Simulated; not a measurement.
## Single-point calculation of GaN (part 3 of 3)

The same run, continued: GaN (slab, 32 atoms in the cell); DFT PBE+D3(BJ), scalar-relativistic, plane waves, PAW, no spin polarisation; cutoff 420 eV, 3×3×1 k-mesh, Gaussian smearing of 0.05 eV. The structure derives from an entry of the Crystallography Open Database. It belongs to a series of runs on one base structure; here: the slab at its places in the relaxed adsorbed structure.

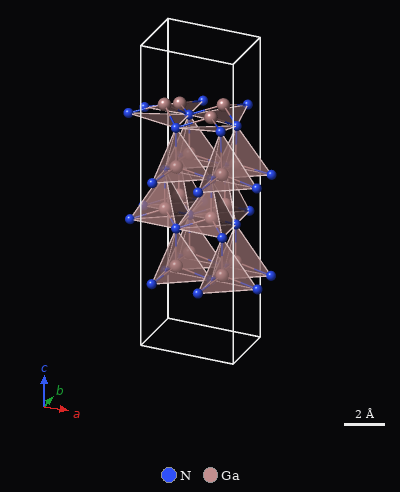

**Figure 1.** The structure as given in the input (polyhedral view of the cell of the calculation, with the vacuum cut short, seen slightly off an axis; polyhedra are completed across the faces of the cell). An atom can appear more than once, as a periodic image.

What the program printed, continued
```
  k-point 2: bands = ["-17.4187", "-17.1518", "-16.9062", "-16.7625", "-16.5446", "-16.5043", "-16.4396", "-16.3998", "-15.7600", "-15.7257", "-15.7212", "-15.6136", "-15.5861", "-15.5351", "-15.4241", "-15.4165", "-15.4063", "-15.4024", "-15.3612", "-15.3286", "-15.3097", "-15.3020", "-15.2850", "-15.2682", "-15.1521", "-15.1460", "-15.0287", "-15.0171", "-15.0102", "-14.9808", "-14.9651", "-14.9544", "-14.9311", "-14.9206", "-14.9145", "-14.8970", "-14.8749", "-14.8673", "-14.8444", "-14.8396",
      "-14.7850", "-14.7675", "-14.7472", "-14.7277", "-14.6911", "-14.4162", "-14.2761", "-14.0902", "-14.0837", "-14.0311", "-13.9854", "-13.9663", "-13.9482", "-13.9426", "-13.9210", "-13.9208", "-13.8966", "-13.8894", "-13.8810", "-13.8322", "-13.8030", "-13.7759", "-13.7718", "-13.7656", "-13.7413", "-13.7178", "-13.7169", "-13.6945", "-13.6938", "-13.5140", "-13.3598", "-13.1077", "-13.1008", "-13.0359", "-12.8983", "-12.8941", "-12.6694", "-12.6533", "-12.6066", "-12.6038",
      "-12.5933", "-12.5756", "-12.5615", "-12.5599", "-12.4991", "-12.4692", "-12.4613", "-12.4561", "-12.4467", "-12.2867", "-11.9240", "-11.9152", "-11.6313", "-11.0796", "-10.6643", "-10.6641", "-8.0098", "-7.7508", "-7.4596", "-7.2600", "-7.2356", "-7.0357", "-6.6881", "-6.2868", "-6.2840", "-5.9447", "-5.5719", "-5.2981", "-5.2786", "-4.9512", "-4.8683", "-4.8193", "-4.5391", "-4.5088", "-4.2953", "-4.2429", "-4.1777", "-4.0633", "-3.7416", "-3.6734",
      "-3.4174", "-3.4161", "-3.2518", "-3.0946", "-3.0272", "-3.0001", "-2.9776", "-2.9228", "-2.3897", "-2.3401", "-2.1223", "-2.1162", "-2.0244", "-1.9448", "-1.4054", "-1.4051", "-1.2607", "-0.7391", "-0.2489", "-0.1643", "0.1732", "0.2502", "0.3738", "0.3743", "0.4038", "0.4518", "1.1422", "1.7188", "2.6735", "2.8688", "3.5347", "3.8006", "3.8484", "4.0689", "4.3353", "4.4525", "4.5418", "4.6701", "4.7563", "5.0004",
      "5.0148", "5.4164", "5.5752", "5.6803", "5.6942", "5.7902", "5.8637", "5.9927", "6.2943", "6.2983", "6.4404", "6.5839", "6.5979", "6.7019", "6.9057", "7.0385"]
  k-point 4: bands = ["-17.4396", "-17.0866", "-16.9651", "-16.7588", "-16.5375", "-16.4974", "-16.4356", "-16.4021", "-15.7476", "-15.7288", "-15.7048", "-15.6147", "-15.6115", "-15.5369", "-15.4701", "-15.4184", "-15.3972", "-15.3749", "-15.3562", "-15.3399", "-15.3236", "-15.3020", "-15.2953", "-15.2302", "-15.1587", "-15.1438", "-15.0263", "-15.0185", "-15.0095", "-14.9700", "-14.9658", "-14.9492", "-14.9379", "-14.9188", "-14.9123", "-14.8990", "-14.8784", "-14.8608", "-14.8519", "-14.8392",
      "-14.7927", "-14.7554", "-14.7444", "-14.7315", "-14.6948", "-14.4180", "-14.2785", "-14.0913", "-14.0846", "-14.0375", "-13.9862", "-13.9651", "-13.9490", "-13.9440", "-13.9229", "-13.9175", "-13.8966", "-13.8878", "-13.8824", "-13.8306", "-13.8071", "-13.7796", "-13.7744", "-13.7627", "-13.7500", "-13.7412", "-13.7114", "-13.7051", "-13.6384", "-13.5141", "-13.3579", "-13.1066", "-13.0955", "-13.0374", "-12.8981", "-12.8921", "-12.6695", "-12.6532", "-12.6061", "-12.6041",
      "-12.5939", "-12.5751", "-12.5612", "-12.5602", "-12.4984", "-12.4702", "-12.4628", "-12.4548", "-12.4462", "-12.2866", "-11.9316", "-11.9078", "-11.6315", "-11.0796", "-10.6652", "-10.6631", "-8.1509", "-7.7173", "-7.4241", "-7.2853", "-7.1874", "-7.0448", "-6.6615", "-6.2951", "-6.2809", "-5.9363", "-5.4737", "-5.3283", "-5.2410", "-4.9576", "-4.8784", "-4.8475", "-4.5291", "-4.5032", "-4.3052", "-4.2540", "-4.1398", "-4.0513", "-3.8228", "-3.6818",
      "-3.4207", "-3.3984", "-3.2554", "-3.1124", "-3.0376", "-2.9823", "-2.9643", "-2.9000", "-2.3870", "-2.3481", "-2.1375", "-2.1038", "-2.0299", "-1.9471", "-1.4064", "-1.4040", "-1.2606", "-0.7391", "-0.2489", "-0.1833", "0.1647", "0.2628", "0.3715", "0.3763", "0.4038", "0.5237", "0.9887", "1.6910", "2.7142", "2.9264", "3.4899", "3.7754", "3.9189", "4.0860", "4.3433", "4.3978", "4.6261", "4.6604", "4.7137", "4.9405",
      "5.1610", "5.4061", "5.4803", "5.6485", "5.7205", "5.8023", "5.8582", "5.9919", "6.2624", "6.3237", "6.3408", "6.5513", "6.6882", "6.7389", "6.9529", "7.0501"]
```

Key numbers

```json
{"quantity": "outcome", "value": "converged"}
{"quantity": "electrons treated", "value": "288"}
{"quantity": "free energy", "value": "−66679.7653 eV"}
{"quantity": "work function, top face", "value": "3.70 eV"}
{"quantity": "work function, bottom face", "value": "7.68 eV"}
{"quantity": "Fermi energy", "value": "0.402 eV"}
{"quantity": "gap on the k-point mesh", "value": "none (metallic)"}
{"quantity": "work function (upper face)", "value": "3.70 eV"}
{"quantity": "largest force (length of the vector)", "value": "2.291 eV/Å"}
{"quantity": "hardware", "value": "4 threads of Intel Xeon @ 2.50GHz (Skylake/Cascade Lake), 32 GiB of memory available, shared host"}
{"quantity": "wall time", "value": "52 s (CPU time 3.3 min)"}
{"quantity": "peak memory", "value": "3.2 GiB"}
```
